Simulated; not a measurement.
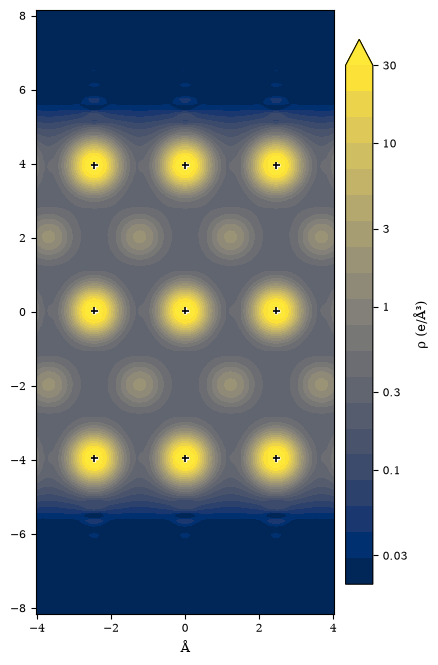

The valence charge density (pseudo) on a plane through atoms (crosses mark nuclei in the plane).

The calculation used DFT PBEsol, scalar-relativistic, plane waves, PAW.

Candidates:
A. Co (slab), a = 2.46 Å, b = 2.46 Å, c = 24.94 Å, α = 90.00°, β = 90.00°, γ = 120.00°. Relaxed with some atoms held in place (force components of up to 0.3 eV/Å remain on those); spin-polarised.
B. Co$_{5}$N (slab), a = 2.46 Å, b = 2.46 Å, c = 26.94 Å, α = 90.00°, β = 90.00°, γ = 120.00°. Relaxed with some atoms held in place (force components of up to 0.4 eV/Å remain on those); the program warned that a starting moment wasn't kept; spin-polarised.
C. ZnSe, a = 5.63 Å, b = 5.63 Å, c = 5.63 Å, α = 90.00°, β = 90.00°, γ = 90.00°. Space group F-43m.

Question: Which system is this?

Answer: Candidate A: Co on the (100) plane of the calculation cell, a cut from vacuum to vacuum, which holds Co. Co–Co (2.46 Å): the density is about 0.38 e/Å³ at the midpoint.

Wall time of the runs: PBEsol cell relaxation (2 atoms), 12 s on one thread of Arm Neoverse V1; PBEsol relaxation (2 runs, 5 to 6 atoms), 2 to 5.3 min each on 2 threads of Intel Xeon at 2.7 GHz. Each time covers all that its run computed. The hosts were shared with other jobs. The program was a development build.
